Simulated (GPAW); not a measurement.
```cif
data_structure
_symmetry_space_group_name_H-M 'P 1'
_symmetry_Int_Tables_number 1
_cell_length_a 5.5587
_cell_length_b 5.5587
_cell_length_c 5.5587
_cell_angle_alpha 90.000
_cell_angle_beta 90.000
_cell_angle_gamma 90.000
_cell_volume 171.76
loop_
_atom_site_label
_atom_site_type_symbol
_atom_site_fract_x
_atom_site_fract_y
_atom_site_fract_z
_atom_site_occupancy
Sn1 Sn 0.50000 0.00000 0.00000 1
Sn2 Sn 0.00000 0.50000 0.00000 1
Sn3 Sn 0.00000 0.00000 0.50000 1
Sn4 Sn 0.50000 0.50000 0.50000 1
P1 P 0.00000 0.00000 0.00000 1
P2 P 0.50000 0.50000 0.00000 1
P3 P 0.50000 0.00000 0.50000 1
P4 P 0.00000 0.50000 0.50000 1
```

Space group Fm-3m; a structure from a database of computed crystals, not necessarily the ambient phase; computed pressure about −2 GPa in this cell.

Computed with GPAW, GPAW Kohn-Sham DFT of a periodic cell, PBEint, PAW data sets made by gpaw-setup for the functional.

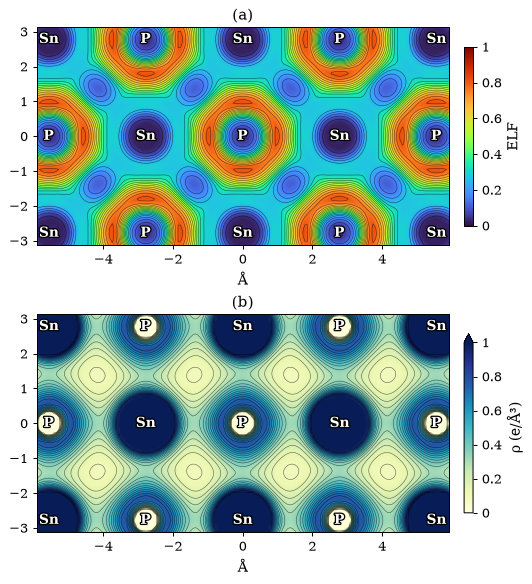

SnP. (a) ELF; (b) valence charge density (pseudo) on the (001) plane of the conventional cell.

The density is the valence pseudo-density of a PAW calculation; it isn't the true density close to the nuclei.

Read the bonding off the picture.

Answer. The plane passes through Sn and P nuclei. Sn–P (2.78 Å): the density is about 0.32 e/Å³ at the midpoint; the ELF peaks at about 0.80 in the valence shell of P, 1.0 Å from its nucleus, and is about 0.55 at the midpoint. Between the atoms the lowest density in this plane is 0.09 e/Å³.

The GPAW run behind this (2 atoms in its input) needed 7.2 s of wall time on one thread of Arm Neoverse V2. The host was shared, so the time is rough.
